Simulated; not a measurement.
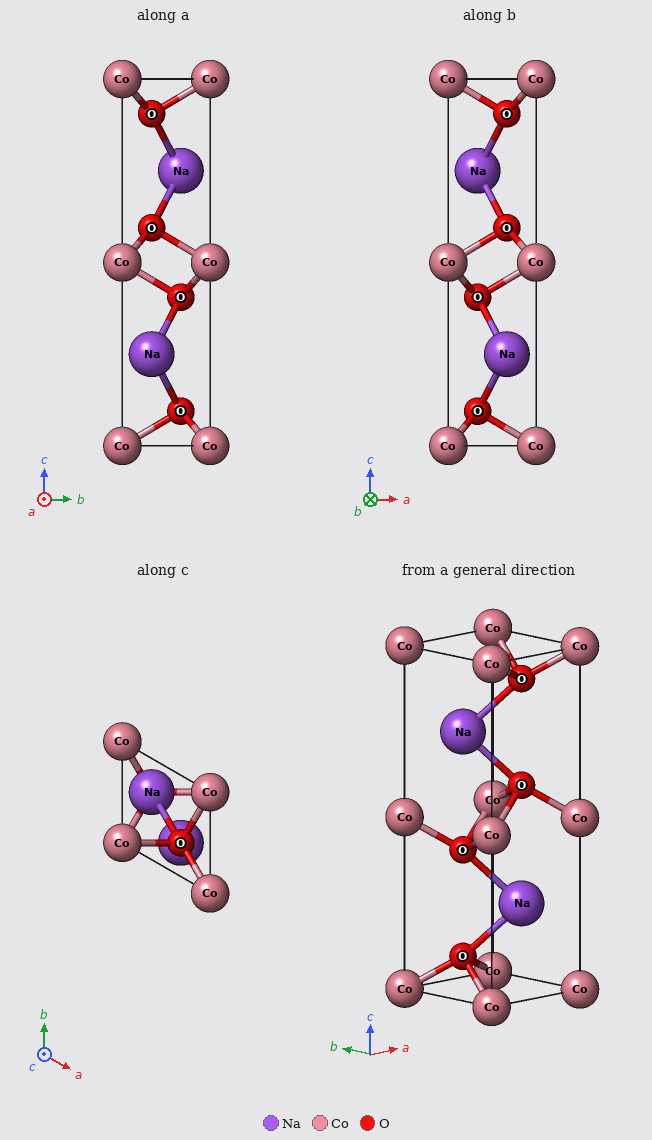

Structure drawing (ball-and-stick), viewed along the a axis, along the b axis, along the c axis and from a general direction. The frame is the conventional unit cell; atoms at its boundary are shown with their periodic copies.

Edges and angles: a = 2.88 Å, b = 2.88 Å, c = 10.42 Å, α = 90.00°, β = 90.00°, γ = 120.00°.

Read off the composition.

Answer. NaCoO2. The cell holds 2 Na, 2 Co, 4 O, counting shared atoms by their share.

Which space group does it belong to?

Answer. P6_3/mmc (No. 194), with Na on 2d, Co on 2a and O on 4f.

What kind of network do the bonds form?

Answer. With all bonds counted the structure is a three-dimensional framework. Leaving out the bonds to Na, what remains is CoO2 layers parallel to (001).

It goes back to a structure listed in the Materials Project. Earlier steps of the study, as a rule a relaxation of our own, may have changed the cell and positions, so they can lie some per cent off the listed ones. The program was used for an electronic-structure calculation on it.

The run behind this (8 atoms in its input) took 1.7 min (wall time) on 4 threads of Arm Neoverse V1, with a peak memory of 1.6 GiB. The command was `dft run input.yaml --threads 4 --pin off --max-ram 5529MiB --backend cpu --events-out ev --progress --plain --runs-dir out`. The host was shared with other jobs. The program was a development build.
